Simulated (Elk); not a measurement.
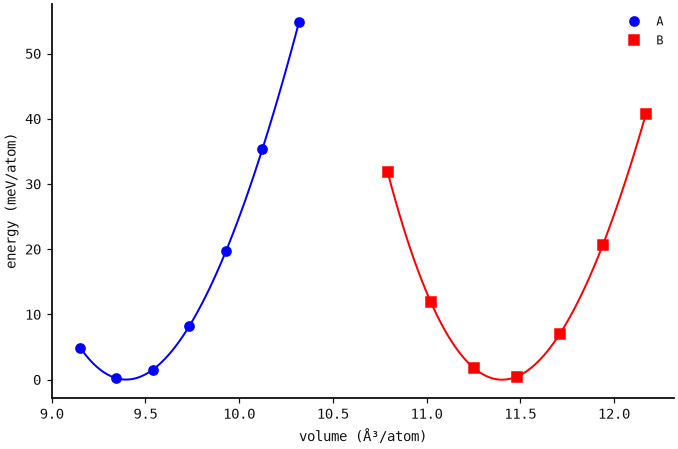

The figure compares two calculations of the energy against volume, each curve from its own zero. The first is for HfN, space group Fm-3m (No. 225).

The cell holds 2 atoms.

How it was computed, with Elk 11.2.3 (patched build): all-electron LAPW DFT, no spin polarisation; energies at scaled volumes of the given cell, shape and fractions fixed, counted from the fit's minimum, third-order Birch-Murnaghan fit. Level: PBEsol.

k mesh 10×10×10; occupations Fermi–Dirac; smearing width 0.05 eV; potentials APW+lo converged; program settings rgkmax 10.

In the second, Hf is replaced by Ga on all its sites, which gives GaN in the same structure. The second calculation uses k mesh 11×11×11.

Question: Which of A and B is the second calculation, and what did the change do?

Answer: A. The equilibrium volume falls from 11.40 to 9.40 Å³/atom (−18 %) and the bulk modulus falls from 283 to 233 GPa (−18 %).

V0 and the bulk modulus come from third-order Birch–Murnaghan fits.

Wall times with 2 atoms in the input: PBEsol equation of state, 3.4 min on 2 threads of Intel Xeon 6975P-C (Granite Rapids); PBEsol single point, 7.6 min on 2 threads of Intel Xeon Platinum 8259CL (Skylake/Cascade Lake). The times give a sense of scale, and aren't a controlled comparison. The hosts were shared, so the times are rough.
